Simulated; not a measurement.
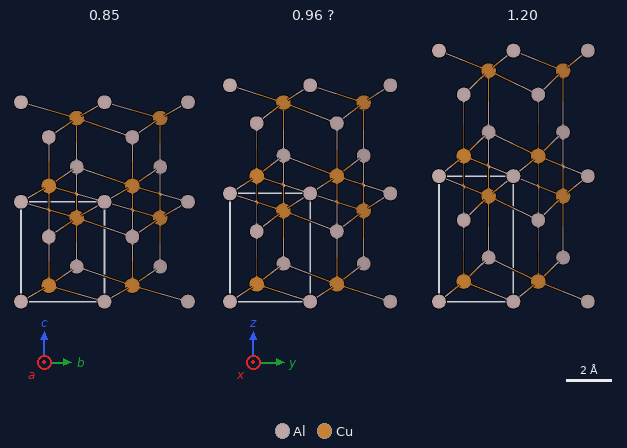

Energy scan for solid Al$_{3}$Cu$_{2}$ (P-3m1), in which the ratio of the cell's length along z to its lengths across, counted as 1 for the reference, is changed at fixed volume (a c/a path), with the atoms kept at their fractional coordinates. x, y and z are the Cartesian axes of the input. A ball-and-stick model of the cell of the calculation, repeated 2 × 2 × 2 with one cell outlined, seen along the a axis.

Computed with DFT r2SCAN, scalar-relativistic, plane waves, PAW. Set-up: plane-wave cutoff 500 eV; k-point mesh 18 × 18 × 10; occupations gaussian; smearing width 0.15 eV; no spin polarisation. Energies (free energies at the smearing named) are counted from the relaxed crystal.

| axial ratio over its reference value | E − E(ref) (meV/atom) |
| --- | --- |
| 0.85 | 193.0 |
| 0.92 | 50.6 |
| 0.96 | ? |
| 1.00 | 0.0 |
| 1.10 | 51.9 |
| 1.20 | 157.3 |

Fill in the missing row.

Answer. A straight line between the two neighbours gives 25.3 meV/atom. A cubic through the four nearest rows (0.85, 0.92, 1.00, 1.10) gives, with Lagrange weights, (−0.0853)(193.0) + (0.6111)(50.6) + (0.5133)(0.0) + (−0.0391)(51.9) = 12.4 meV/atom. The calculation gives 12.4 meV/atom, so the cubic is right to the digits shown and the straight line 12.9 meV/atom too high, as the curve bends upwards here.

The whole profile:

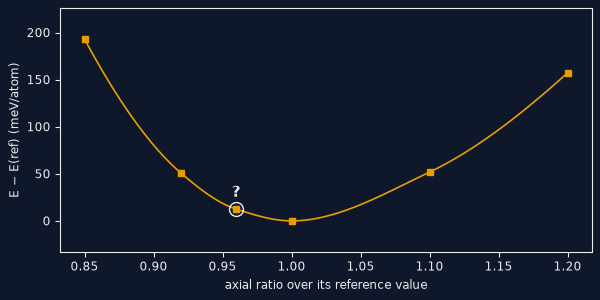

Cost: 6 of the runs behind this (r2SCAN single point; inputs of 5 atoms) took 2.4 to 3 min of wall time each (median 2.7 min), on one thread of Intel Xeon at 2.5 GHz (Skylake/Cascade Lake). Launch command: `dft run input.yaml --threads 1 --pin off --max-ram 2560MiB --backend cpu --events-out ev --progress --plain --runs-dir out`. The hosts were shared with other jobs. The program was a development build.
